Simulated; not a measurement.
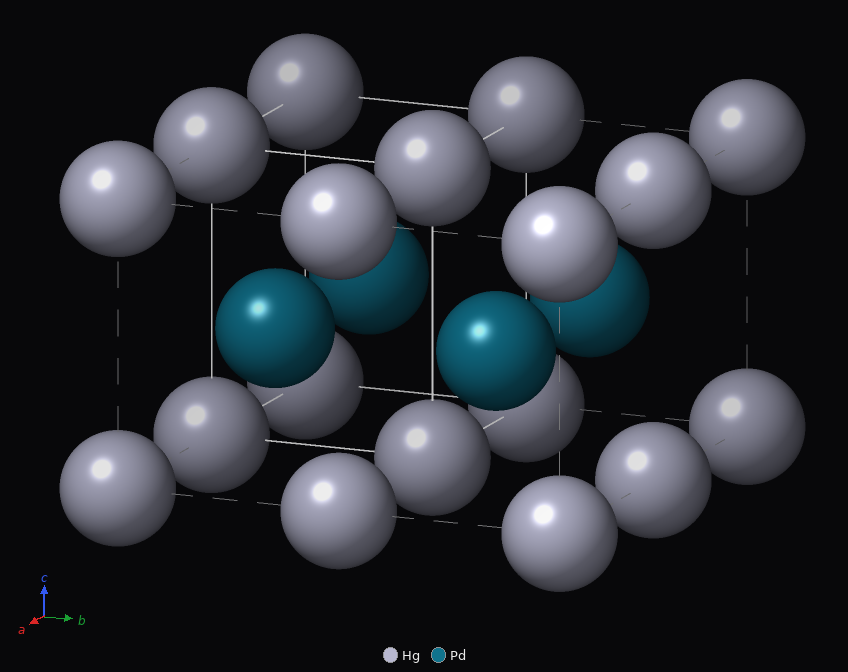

Spheres-only drawing of the structure, looking slightly off an axis. A 2×2×1 array of cells is drawn; the conventional unit cell has the solid edges.

- Its composition is HgPd.
- Its lattice is primitive tetragonal, its space group P4/mmm (No. 123).
- The structure type is CuAu (L1₀) type.
- In the cell are 1 Hg, 1 Pd, which makes 1 formula unit.
- Around each Hg lie eight Pd and four Hg in a distorted cuboctahedral arrangement. The Pd atoms are each bonded to eight Hg and four Pd in a distorted cuboctahedral arrangement.

The structure was taken from a structure as deposited in the Crystallography Open Database. Earlier steps of the study may have refined or changed the cell and positions. It was the input of a calculation with the program.

Time and hardware: a run of the PBE single point behind this (2 atoms in its input) took 10 s (wall time) on one thread (processor not recorded). The program was a development build.
